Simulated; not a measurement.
## Single-point calculation of CrSn₃S₈ (charge −1)

- system: CrSn₃S₈ (defect cell, 12 atoms in the cell, total charge −1)
- method: DFT, RPBE, plane waves, norm-conserving potentials

The structure derives from a Materials Project entry. The run did not end well.

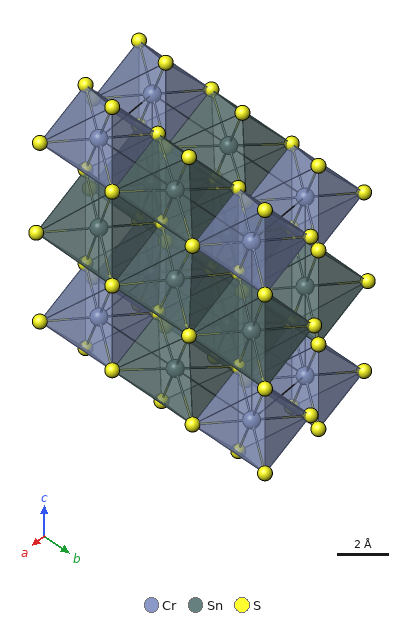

Figure 1. The structure (polyhedral view of the cell of the calculation, seen slightly off an axis; polyhedra are completed across the faces of the cell).

## The input
```yaml
crystal:
  lattice:
    - [0.0, 0.0, 6.8276761428]
    - [7.406249828, 0.0, 0.0]
    - [-3.703124914, 6.4140004978, 0.0]
  atoms:
    - { symbol: Cr, position: [0.0, 0.0, 0.0], spin: 3.0 }
    - { symbol: Sn, position: [0.0, 0.0, 0.5] }
    - { symbol: Sn, position: [0.0, 0.5, 0.0] }
    - { symbol: Sn, position: [0.0, 0.5, 0.5] }
    - { symbol: S, position: [0.2015925162, 0.1579036697, 0.3158073395] }
    - { symbol: S, position: [0.2015925162, 0.1579036697, 0.8420963303] }
    - { symbol: S, position: [0.2194010799, 0.6666666667, 0.3333333333] }
    - { symbol: S, position: [0.2015925162, 0.6841926605, 0.8420963303] }
    - { symbol: S, position: [0.7984074838, 0.3158073395, 0.1579036697] }
    - { symbol: S, position: [0.7805989201, 0.3333333333, 0.6666666667] }
    - { symbol: S, position: [0.7984074838, 0.8420963303, 0.1579036697] }
    - { symbol: S, position: [0.7984074838, 0.8420963303, 0.6841926605] }
  host:
    lattice:
      - [3.703124914, 0.0, 0.0]
      - [-1.851562457, 3.2070002489, 0.0]
      - [0.0, 0.0, 6.8276761428]
    atoms:
      - { symbol: Sn, position: [0.0, 0.0, 0.0] }
      - { symbol: S, position: [0.3333333333, 0.6666666667, 0.2164499887] }
      - { symbol: S, position: [0.6666666667, 0.3333333333, 0.7835500113] }
total_charge: -1
basis:
  xc_grid: 2
kpoints:
  mp_grid: { grid: [2, 2, 2], shift: [0.0, 0.0, 0.0] }
hamiltonian:
  xc: rpbe
  pseudopotentials: { kind: nc }
scf:
  occupations: { method: gaussian, width: 0.01 }
  algorithm: direct_min
output:
  forces: true
  eigenvalues: true
magnetization:
  spin_polarized: true
```

Command:
```bash
dft run input.yaml --threads 4 --pin off --max-ram 10240MiB --backend cpu --events-out ev --progress --plain --runs-dir out
```

## What the program printed
```
Engine: dft, x86_64-unknown-linux-gnu
Pseudopotentials: kind: nc
Pseudopotential: Cr, nc, valence charge 14, recommended cutoff 1278.935154 eV (normal), Cr.nc.paw
Pseudopotential: Sn, nc, valence charge 14, recommended cutoff 979.609905 eV (normal), Sn.nc.paw
Pseudopotential: S, nc, valence charge 6, recommended cutoff 770 eV (normal), S.nc.paw (PseudoDojo's, or run here from an input of PseudoDojo's: the run reads no file of this project's for it)
Functional definition: RPBE
  parameter kappa = 0.804
  parameter beta = 0.06672455060314922
  exchange = rpbe_x(kappa = kappa, mu = beta*pi^2/3)
  correlation = pbe_c(beta = beta)
Crystal: 12 atoms, lattice volume = 324.340 Å³
Basis set: ecut = 1278.935154 eV, 33747 PW (Γ), exchange–correlation on 160×180×180 points (8 copies of the dense FFT grid, shifted against one another)
Bands: 66, of which v1, the nominal top of the filled ones, is band 53 counted from 1 (52 counted from 0)
Symmetry: 12 space group operations
Space group: P-3m1 (ITA 164), of the structure as read, at distance tolerance 6.9e-5 Å
Magnetic group: BNS 164.85 (UNI 1315), of the structure as read, at distance tolerance 6.9e-5 Å
k-points: 4 of 8
Non-local potential: Cr, projectors of the file, l = 0: 2, l = 1: 2, l = 2: 2
Non-local potential: Sn, projectors of the file, l = 0: 3, l = 1: 3, l = 2: 2, l = 3: 2
Non-local potential: S, projectors of the file, l = 0: 2, l = 1: 2, l = 2: 2
Initial density: superposition of atomic densities (chi_scale 0.1, normalization cell, long waves kept (reshape's long-wave potential 0.09 eV rms))
Starting moments: Σ|m| = 3 μB on 1 of 12 sites
Initial wavefunctions: pseudopotential atomic-orbital guess
Functional: x = rpbe, c = pbe(β = 0.06672455060314922)
iter 1 solved again at ethr=2.65e-2 eV; its pass at ethr=1.00e-1 eV (dr2=2.78e1 eV) is discarded
SCF iter   1: F=—  HF=-11617.218085 eV  |F-HF|=—  |Δ(HF+E_count)|=         —  Δρ=6.48e-2 (↑6.48e-2 ↓2.51e-2)  dr2=2.78e1  dr2_m=2.64e0  M=2.000 μB ∫|m|=2.426 μB  β_m=0.30  ethr=2.65e-2  ⟨swp⟩=2.1  Hψ=2834  notcnv=0
preconditioner: auto → none  [metal: Δε(μ)=0.007 eV  Ē_g=13.562 eV  σ=0.010 eV  W_gap=0.35  n_scr=70 (ndim 8)  ℏωp=20.3 eV  f_vac=0.158  D(μ)=34.03/eV (n_scr^D=428)  sad-step TF]
SCF iter   2: F=—  HF=-11614.419840 eV  |F-HF|=—  |Δ(HF+E_count)|=    2.80e0  Δρ=2.66e-2 (↑2.66e-2 ↓2.04e-2)  dr2=7.52e0  dr2_m=6.76e-1  M=3.000 μB ∫|m|=3.655 μB  β_m=1.00  ethr=2.65e-2  ⟨swp⟩=3.5  Hψ=1136  notcnv=0
preconditioner: auto → Resta (q_TF=auto, 2.261 Å⁻¹)  ε∞=3.4  [insulator: Δε(μ)=0.792 eV  Ē_g=13.184 eV  σ=0.010 eV  W_gap=1.00  n_scr=70 (ndim 8)  ℏωp=20.3 eV  f_vac=0.164  D(μ)=0.00/eV (n_scr^D=0)  ε∞_Penn≈3.4]
spin=Collinear: Resta preconditioning applied to the charge; magnetization (m = ρ↑ − ρ↓) channel mixes plain (no charge-response kernel on spin).
SCF iter   3: F=—  HF=-11613.710263 eV  |F-HF|=—  |Δ(HF+E_count)|=   7.10e-1  Δρ=1.31e-2 (↑1.31e-2 ↓1.06e-2)  dr2=1.95e0  dr2_m=2.73e-2  M=3.000 μB ∫|m|=3.675 μB  β_m=1.00  ethr=7.16e-3  ⟨swp⟩=3.5  Hψ=1104  notcnv=0
SCF iter   4: F=—  HF=-11613.375158 eV  |F-HF|=—  |Δ(HF+E_count)|=   3.35e-1  Δρ=5.44e-3 (↑5.44e-3 ↓4.65e-3)  dr2=4.31e-1  dr2_m=2.05e-3  M=3.000 μB ∫|m|=3.714 μB  β_m=0.30  ethr=1.86e-3  ⟨swp⟩=5.0  Hψ=1424  notcnv=0
SCF iter   5: F=—  HF=-11613.368257 eV  |F-HF|=—  |Δ(HF+E_count)|=   6.90e-3  Δρ=5.20e-3 (↑5.20e-3 ↓2.84e-3)  dr2=2.62e-1  dr2_m=7.34e-3  M=3.000 μB ∫|m|=3.795 μB  β_m=1.00  ethr=4.11e-4  ⟨swp⟩=4.5  Hψ=1363  notcnv=0  defer=1
iter 6 solved again at ethr=8.27e-6 eV; its pass at ethr=2.50e-4 eV (dr2=8.69e-3 eV) is discarded
SCF iter   6: F=—  HF=-11613.348928 eV  |F-HF|=—  |Δ(HF+E_count)|=   1.93e-2  Δρ=8.27e-4 (↑7.45e-4 ↓8.27e-4)  dr2=8.55e-3  dr2_m=1.93e-4  M=3.000 μB ∫|m|=3.803 μB  β_m=1.00  ethr=8.27e-6  ⟨swp⟩=6.1  Hψ=2494  notcnv=0  defer=3
SCF iter   7: F=—  HF=-11613.350854 eV  |F-HF|=—  |Δ(HF+E_count)|=   1.93e-3  Δρ=7.54e-4 (↑7.54e-4 ↓3.59e-4)  dr2=5.36e-3  dr2_m=2.02e-4  M=3.000 μB ∫|m|=3.802 μB  β_m=0.30  ethr=8.15e-6  ⟨swp⟩=5.8  Hψ=1397  notcnv=0  defer=2
Mixer restart at iter 7: flushing history
spin-set hold released at iteration 7 (site moments contracting): the magnetisation degrees of freedom join the quasi-Newton model from the next iteration; the mixer history was flushed
SCF iter   8: F=—  HF=-11613.350924 eV  |F-HF|=—  |Δ(HF+E_count)|=   7.01e-5  Δρ=4.01e-4 (↑4.01e-4 ↓3.17e-4)  dr2=1.65e-3  dr2_m=1.32e-5  M=3.000 μB ∫|m|=3.811 μB  ethr=5.10e-6  ⟨swp⟩=3.8  Hψ=1131  notcnv=0
Mixer restart at iter 8: flushing history
SCF iter   9: F=—  HF=-11613.352005 eV  |F-HF|=—  |Δ(HF+E_count)|=   1.08e-3  Δρ=1.56e-4 (↑1.56e-4 ↓1.50e-4)  dr2=8.16e-4  dr2_m=2.46e-6  M=3.000 μB ∫|m|=3.811 μB  ethr=1.57e-6  ⟨swp⟩=5.0  Hψ=1383  notcnv=0
```

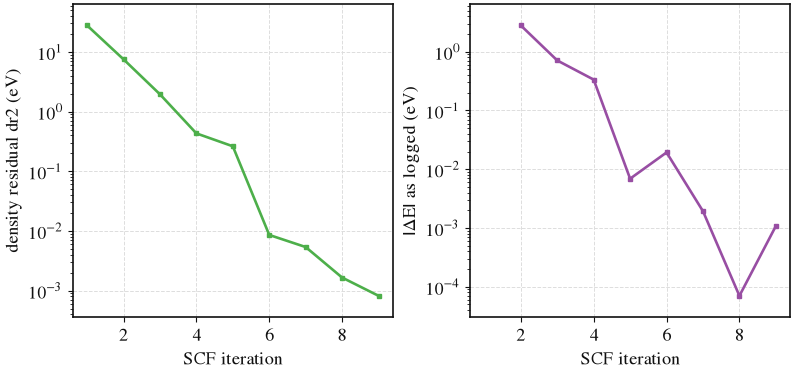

Figure 2. Convergence of the self-consistent field: density residual dr2 and size of the energy change against the SCF iteration. The run ended after 9 iterations.

```
Error: SIGTERM received: cancelled by the caller after 9 completed SCF iterations
```

## Outcome

```tsv
quantity	value
outcome	stopped at the time limit
hardware	4 threads of Intel Xeon @ 2.50GHz (Skylake/Cascade Lake), 189 GiB of memory available, shared host
wall time	53 s (CPU time 3.2 min)
peak memory	3.5 GiB
```

## Diagnosis

Settings chosen away from the usual ones: hamiltonian.xc set to rpbe (from pbe); scf.algorithm set to direct_min; hamiltonian.pseudopotentials set to {"kind": "nc"}; basis.ecutwfc removed. The run was cut off by its time limit, so the output is incomplete.
